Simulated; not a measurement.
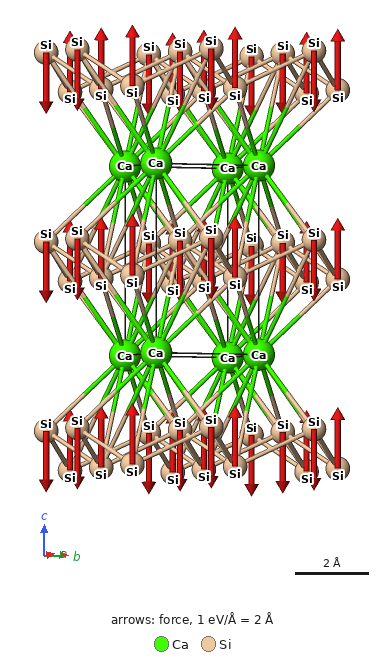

Starting geometry of a crystal of CaSi₂ (set up in P-3m1) (coarse preliminary run) with the computed forces as red arrows. The picture is a ball-and-stick view of the cell of the calculation, seen from a free direction.

All numbers below come from DFT PBEsol, scalar-relativistic, plane waves, PAW. Settings: plane-wave cutoff 420 eV; k-point mesh 6 × 6 × 4; occupations gaussian; smearing width 0.1 eV; no spin polarisation; cell and atoms relaxed; force threshold 0.05 eV/Å; at most 80 steps.

> What follows when this structure is relaxed?

It isn't relaxed: the largest force vector, on Si atoms, is 0.85 eV/Å. The atoms end up moving mostly along the starting forces (cosine between the two patterns 1.00). The largest moves relative to the cell, 0.10 Å, are those of Si atoms. Ca stays in place. Cell: a = b 3.850 → 3.914 Å (+1.7 %), c 5.200 → 4.630 Å (−11.0 %). Volume −8.0 %. Near-neighbour distances that change, for instance: Ca–Si 3.831 → 3.501 Å, Si–Si 2.454 → 2.371 Å, Ca–Si 3.044 → 2.988 Å. Among the angles between lasting bonds that change: Si–Si–Si 103.3° → 111.2°, Ca–Si–Si 87.6° → 80.7°, Ca–Si–Si 162.0° → 156.8°. The space group stays P-3m1 (No. 164). Over 6 accepted moves (8 points after the start) the energy falls by 51.7 meV per atom. The largest force component goes from 0.85 to 0.00075 eV/Å. The pressure goes from −3.02 to −0.06 GPa. The line search rejected the trial step at point 6 of the run, counted from 0. At 1 point the geometry stayed and the basis and grid were re-selected for the new cell (energy shift of less than 0.05 meV per atom at most each time).

Cost: a run of the PBEsol cell relaxation behind this (3 atoms in its input) took 14 s of wall time on one thread of Arm Neoverse V1, with a peak memory of 0.32 GiB. Command: `dft run input.yaml --threads 1 --pin off --max-ram 2560MiB --backend cpu --events-out ev --progress --plain --runs-dir out`. The host was shared, so the time is rough. The program was a development build.
